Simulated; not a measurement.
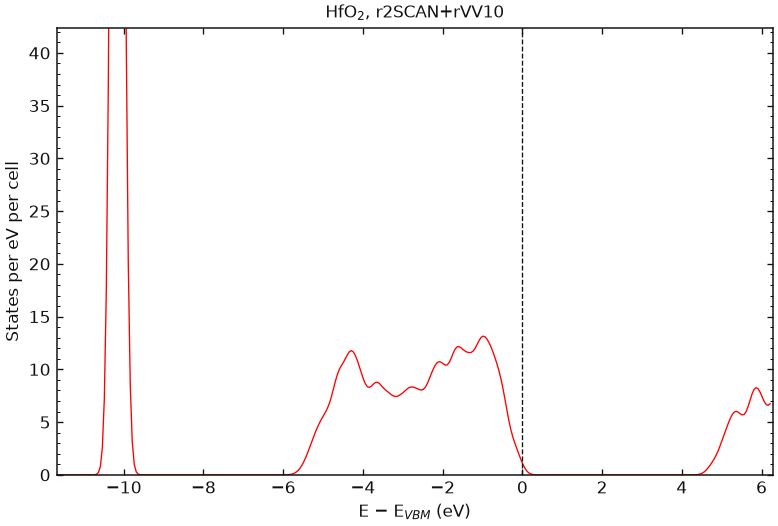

Density of states of HfO$_{2}$, space group P2_1/c, 12 atoms in the cell. Level of theory: DFT, r2SCAN+rVV10, plane waves, PAW, no spin polarisation, 6×6×6 k mesh, 500 eV cutoff, Fermi-Dirac smearing of 0.03 eV. Energies are counted from the top of the valence band. The curve is built from the levels of the k mesh with Gaussians 0.3 eV wide, which also blur the band edges.

There is a gap; over the k points computed it is 4.59 eV (indirect; the smallest direct gap is 4.69 eV). The upper group of valence states starts about 5.6 eV under the valence-band top, with a gap beneath it; it holds about 48 electrons a cell.

Spin-orbit coupling is left out, which matters for Hf.

Run time: the r2SCAN+rVV10 single point behind this (12 atoms in its input) took 56 s (wall time) on 4 threads of Arm Neoverse V1, with a peak memory of 1.5 GiB. The host was shared with other jobs. The program was a development build.
